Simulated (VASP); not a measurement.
**Geometry relaxation, with input and output: La₂Bi₂S₄OF (part 2 of 3)**

La₂Bi₂S₄OF (10 atoms in the cell); Kohn-Sham DFT of a periodic cell, PBE with D3(BJ), VASP PAW PBE potentials, recommended, no spin polarisation (VASP 6.6.1); cutoff 600 eV, 8×8×2 k-mesh, Gaussian smearing of 0.03 eV. The structure derives from a Materials Project entry.

Geometry of the input (Å; fractional positions):
```
4.0516  -0.0000  -0.0000
0.0000  4.0516  -0.0000
-0.0000  0.0000  13.1294
La 0.5000  1.0000  0.1076
La 0.0000  0.5000  0.8924
Bi 0.5000  0.0000  0.6143
Bi 0.0000  0.5000  0.3857
S  0.5000  1.0000  0.3808
S  1.0000  0.5000  0.6192
S  0.5000  1.0000  0.8138
S  1.0000  0.5000  0.1862
O  0.5000  0.5000  0.0000
F  0.0000  0.0000  0.0000
```

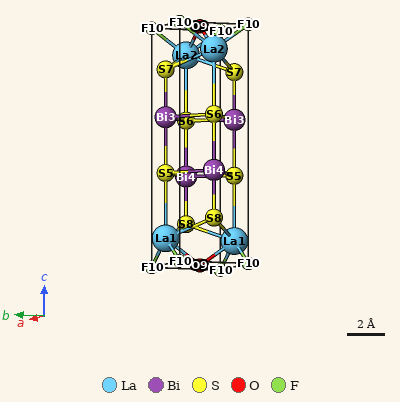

**Figure 1.** The starting structure (ball-and-stick view of the cell of the calculation, seen at an oblique angle; atoms are numbered from 1 in the order of the input).

Parts of OUTCAR, continued
```
   k-points           NKPTS =     30   k-points in BZ     NKDIM =     30   number of bands    NBANDS=     53
   number of dos      NEDOS =    301   number of ions     NIONS =     10
   total plane-waves  NPLWV = 110592
   dimension x,y,z NGX =    32 NGY =   32 NGZ =  108
   dimension x,y,z NGXF=    64 NGYF=   64 NGZF=  216
   ions per type =               2   2   4   1   1
   NGX,Y,Z   is equivalent  to a cutoff of  13.13, 13.13, 13.68 a.u.
   NGXF,Y,Z  is equivalent  to a cutoff of  26.26, 26.26, 27.35 a.u.
 SYSTEM =  La2Bi2S4OF
   PREC   = accura    normal or accurate (medium, high low for compatibility)
   ISTART =      0    job   : 0-new  1-cont  2-samecut
   ICHARG =      2    charge: 1-file 2-atom 10-const
   ISPIN  =      1    spin polarized calculation?
   LNONCOLLINEAR =      F non collinear calculations
   LSORBIT =      F    spin-orbit coupling
   LASPH  =      T    aspherical Exc in radial PAW
   ENCUT  =  600.0 eV  44.10 Ry    6.64 a.u.   8.09  8.09 26.22*2*pi/ulx,y,z
   NELM   =     80;   NELMIN=  2; NELMDL= -5     # of ELM steps
   EDIFF  = 0.1E-06   stopping-criterion for ELM
   LREAL  =      F    real-space projection
   EDIFFG = -.5E-02   stopping-criterion for IOM
   NSW    =     90    number of steps for IOM
   IBRION =      2    ionic relax: 0-MD 1-quasi-New 2-CG
   NFREE  =      1    steps in history (QN), initial steepest desc. (CG)
   ISIF   =      3    stress and relaxation
   ISYM   =      2    0-nonsym 1-usesym 2-fastsym
   POTIM  = 0.5000    time-step for ionic-motion
   TEBEG  =    0.0;   TEEND  =   0.0 temperature during run
   PSTRESS=    0.0 pullay stress
   NELECT =      89.0000    total number of electrons
   NUPDOWN=      -1.0000    fix difference up-down
   EMIN   =  10.00;   EMAX   =-10.00  energy-range for DOS
   EFERMI =   0.00;   METHOD = LEGACY
   ISMEAR =     0;   SIGMA  =   0.03  broadening in eV -4-tet -1-fermi 0-gaus
   EFERMI_NEDOS =   21; number of points for ismear=-14 and -15
   IALGO  =     38    algorithm
   IMIX   =      4    mixing-type and parameters
     AMIX     =   0.40;   BMIX     =  1.00
     AMIX_MAG =   1.60;   BMIX_MAG =  1.00
  volume/ion in A,a.u.               =      21.55       145.44
  Fermi-wavevector in a.u.,A,eV,Ry     =   1.219108  2.303780 20.221309  1.486224
  Thomas-Fermi vector in A             =   2.354371
   LORBIT       =      0    0 simple, 1 ext, 2 COOP (PROOUT), +10 PAW based schemes
   GGA     = PE    functional components
   LHFCALC =     F    Hartree Fock is set to
   AEXX    =    0.0000 exact exchange contribution
   IVDW    =    12    specifies the selected vdW correction
   LEPSILON=     F    determine dielectric tensor
   LRPA    =     F    only Hartree local field effects (RPA)
 conjugate gradient relaxation of ions
 non-spin polarized calculation
 Gauss-broadening in eV      SIGMA  =   0.03
  energy-cutoff  :      600.00
  volume of cell :      215.52
 maximum number of plane-waves:      7288
   NGX = 17   NGY = 17   NGZ = 53

--------------------------------------- Ionic step        1  -------------------------------------------

 number of electron      89.0000019 magnetization

 Free energy of the ion-electron system (eV)
  ---------------------------------------------------
  ext. energy  EPLUGINS =         0.00000000
  ---------------------------------------------------
  free energy    TOTEN  =       -59.00168132 eV

  energy without entropy =      -58.99989017  energy(sigma->0) =      -59.00078574

------------------------ aborting loop because EDIFF is reached ----------------------------------------

 Edisp (eV)   -3.45037

 E8    (eV) :    -1.5645

  FORCE on cell =-STRESS in cart. coord.  units (eV):
  Direction    XX          YY          ZZ          XY          YZ          ZX
  --------------------------------------------------------------------------------------
  -------------------------------------------------------------------------------------
  Total       0.01723     0.01723     0.01846     0.00000     0.00000     0.00000
  in kB       0.12807     0.12807     0.13722     0.00000     0.00000     0.00000
  external pressure =        0.13 kB  Pullay stress =        0.00 kB

 VOLUME and BASIS-vectors are now :
 -----------------------------------------------------------------------------
  energy-cutoff  :      600.00
  volume of cell :      215.52
      direct lattice vectors                 reciprocal lattice vectors
     4.051551905  0.000000000  0.000000000     0.246819003  0.000000000  0.000000000
     0.000000000  4.051551905  0.000000000     0.000000000  0.246819003  0.000000000
     0.000000000  0.000000000 13.129408807     0.000000000  0.000000000  0.076164892

 POSITION                                       TOTAL-FORCE (eV/Angst)
 -----------------------------------------------------------------------------------
      2.02578      0.00000      1.41329        -0.000000      0.000000     -0.006375
      0.00000      2.02578     11.71612         0.000000      0.000000      0.006375
      2.02578      0.00000      8.06538         0.000000      0.000000      0.004436
      0.00000      2.02578      5.06403        -0.000000      0.000000     -0.004436
      2.02578      0.00000      4.99946         0.000000      0.000000     -0.005946
      0.00000      2.02578      8.12995         0.000000      0.000000      0.005946
      2.02578      0.00000     10.68437         0.000000      0.000000     -0.008510
      0.00000      2.02578      2.44504         0.000000      0.000000      0.008510
      2.02578      2.02578      0.00000         0.000000     -0.000000     -0.000000
      0.00000      0.00000      0.00000         0.000000      0.000000     -0.000000
 -----------------------------------------------------------------------------------
    total drift:                                0.000000     -0.000000     -0.000000

  FREE ENERGIE OF THE ION-ELECTRON SYSTEM (eV)
  ---------------------------------------------------
  free  energy   TOTEN  =       -62.4520499274 eV

  energy  without entropy=      -62.4502587743  energy(sigma->0) =      -62.45115435

--------------------------------------- Ionic step        2  -------------------------------------------

 number of electron      89.0000019 magnetization

------------------------ aborting loop because EDIFF is reached ----------------------------------------

 Edisp (eV)   -3.44948

 E8    (eV) :    -1.5641

  FORCE on cell =-STRESS in cart. coord.  units (eV):
  Direction    XX          YY          ZZ          XY          YZ          ZX
  --------------------------------------------------------------------------------------
  -------------------------------------------------------------------------------------
  Total      -0.01248    -0.01248     0.00946     0.00000     0.00000     0.00000
  in kB      -0.09272    -0.09272     0.07032     0.00000     0.00000     0.00000
  external pressure =       -0.04 kB  Pullay stress =        0.00 kB

 VOLUME and BASIS-vectors are now :
 -----------------------------------------------------------------------------
  energy-cutoff  :      600.00
  volume of cell :      215.58
      direct lattice vectors                 reciprocal lattice vectors
     4.051888628  0.000000000  0.000000000     0.246798491  0.000000000 -0.000000000
     0.000000000  4.051888628  0.000000000     0.000000000  0.246798491  0.000000000
     0.000000000  0.000000000 13.130577960     0.000000000  0.000000000  0.076158110

 POSITION                                       TOTAL-FORCE (eV/Angst)
 -----------------------------------------------------------------------------------
      2.02594      0.00000      1.41311        -0.000000     -0.000000     -0.002172
      0.00000      2.02594     11.71747         0.000000      0.000000      0.002172
      2.02594      0.00000      8.06631         0.000000     -0.000000      0.000976
      4.05189      2.02594      5.06426        -0.000000      0.000000     -0.000976
      2.02594      0.00000      4.99962        -0.000000     -0.000000     -0.005110
      0.00000      2.02594      8.13096         0.000000     -0.000000      0.005110
      2.02594      0.00000     10.68491        -0.000000     -0.000000     -0.002645
      0.00000      2.02594      2.44567         0.000000     -0.000000      0.002645
      2.02594      2.02594     13.13058        -0.000000     -0.000000      0.000000
      0.00000      0.00000     13.13058        -0.000000     -0.000000      0.000000
 -----------------------------------------------------------------------------------
    total drift:                                0.000000     -0.000000      0.000000

  FREE ENERGIE OF THE ION-ELECTRON SYSTEM (eV)
  ---------------------------------------------------
  free  energy   TOTEN  =       -62.4520631723 eV

  energy  without entropy=      -62.4502723425  energy(sigma->0) =      -62.45116776

--------------------------------------- Ionic step        3  -------------------------------------------

 number of electron      89.0000019 magnetization

 Free energy of the ion-electron system (eV)
  ---------------------------------------------------
  ext. energy  EPLUGINS =         0.00000000
  ---------------------------------------------------
  free energy    TOTEN  =       -59.00291055 eV

  energy without entropy =      -59.00111982  energy(sigma->0) =      -59.00201518

 E-fermi :   7.8669     XC(G=0): -10.1004     alpha+bet :-13.3372

 val. band max:        7.8517236933   @ k =   0.2500   0.1250   0.0000
 cond. band min:       7.8808402297   @ k =   0.2500   0.1250   0.5000
 fundamental gap:      0.0291165365
 Fermi energy:         7.8669475058

 k-point     1 :       0.0000    0.0000    0.0000
  band No.  band energies     occupation
      1     -25.3365      2.00000
      2     -25.2024      2.00000
      3     -18.0158      2.00000
      4     -15.9781      2.00000
      5     -15.9615      2.00000
      6     -15.9316      2.00000
      7     -15.9261      2.00000
      8     -15.9229      2.00000
      9     -15.9229      2.00000
     10     -15.9079      2.00000
     11     -15.9079      2.00000
     12     -15.9030      2.00000
     13     -15.8972      2.00000
     14     -10.9738      2.00000
     15      -9.0546      2.00000
     16      -9.0546      2.00000
     17      -8.9555      2.00000
     18      -8.7214      2.00000
     19      -8.7214      2.00000
     20      -8.0419      2.00000
     21      -7.3005      2.00000
     22      -6.6941      2.00000
     23      -5.0692      2.00000
     24      -5.0246      2.00000
     25      -1.9093      2.00000
     26      -1.2814      2.00000
     27       0.0630      2.00000
     28       0.4211      2.00000
     29       0.4211      2.00000
     30       1.8697      2.00000
     31       2.7453      2.00000
     32       3.1318      2.00000
     33       3.1318      2.00000
     34       3.5922      2.00000
     35       3.5922      2.00000
     36       3.9820      2.00000
     37       3.9820      2.00000
     38       4.4201      2.00000
     39       5.2240      2.00000
     40       5.2474      2.00000
     41       5.2474      2.00000
     42       5.5314      2.00000
     43       5.5887      2.00000
     44       5.5887      2.00000
     45       8.3158      0.00000
     46       8.8402      0.00000
     47       9.3987      0.00000
     48       9.5118      0.00000
     49       9.5859      0.00000
     50       9.6190      0.00000
     51       9.6279      0.00000
     52       9.6283      0.00000
     53       9.6307      0.00000

 k-point     2 :       0.1250    0.0000    0.0000
  band No.  band energies     occupation
      1     -25.3246      2.00000
      2     -25.2004      2.00000
      3     -18.0320      2.00000
      4     -15.9753      2.00000
      5     -15.9600      2.00000
      6     -15.9280      2.00000
      7     -15.9234      2.00000
      8     -15.9227      2.00000
      9     -15.9225      2.00000
     10     -15.9097      2.00000
     11     -15.9096      2.00000
     12     -15.9037      2.00000
     13     -15.8995      2.00000
     14     -11.0414      2.00000
     15      -9.1308      2.00000
     16      -9.0384      2.00000
     17      -8.9264      2.00000
     18      -8.8362      2.00000
     19      -8.7187      2.00000
     20      -7.8931      2.00000
     21      -7.2080      2.00000
     22      -6.5898      2.00000
     23      -5.0527      2.00000
     24      -4.9796      2.00000
     25      -2.2033      2.00000
     26      -1.5888      2.00000
     27       0.0958      2.00000
     28       0.4202      2.00000
     29       0.4439      2.00000
     30       1.9777      2.00000
     31       2.8214      2.00000
     32       3.2695      2.00000
     33       3.3476      2.00000
     34       3.6492      2.00000
     35       3.7233      2.00000
     36       3.9975      2.00000
     37       4.1027      2.00000
     38       4.3913      2.00000
     39       4.9844      2.00000
     40       5.0728      2.00000
     41       5.1346      2.00000
     42       5.2761      2.00000
     43       5.4897      2.00000
     44       5.8713      2.00000
     45       8.5830      0.00000
     46       8.9712      0.00000
     47       9.3318      0.00000
     48       9.5285      0.00000
     49       9.5505      0.00000
     50       9.6123      0.00000
     51       9.6156      0.00000
     52       9.6391      0.00000
     53       9.6558      0.00000
```

The PBE+D3(BJ) cell relaxation behind this (10 atoms in its input) needed 8.7 min (wall time) on 4 MPI ranks of Intel Xeon Platinum 8559C (Emerald Rapids). The command was `mpirun -np 4 vasp_std > vasp.out`. The host was shared, so the time is rough.
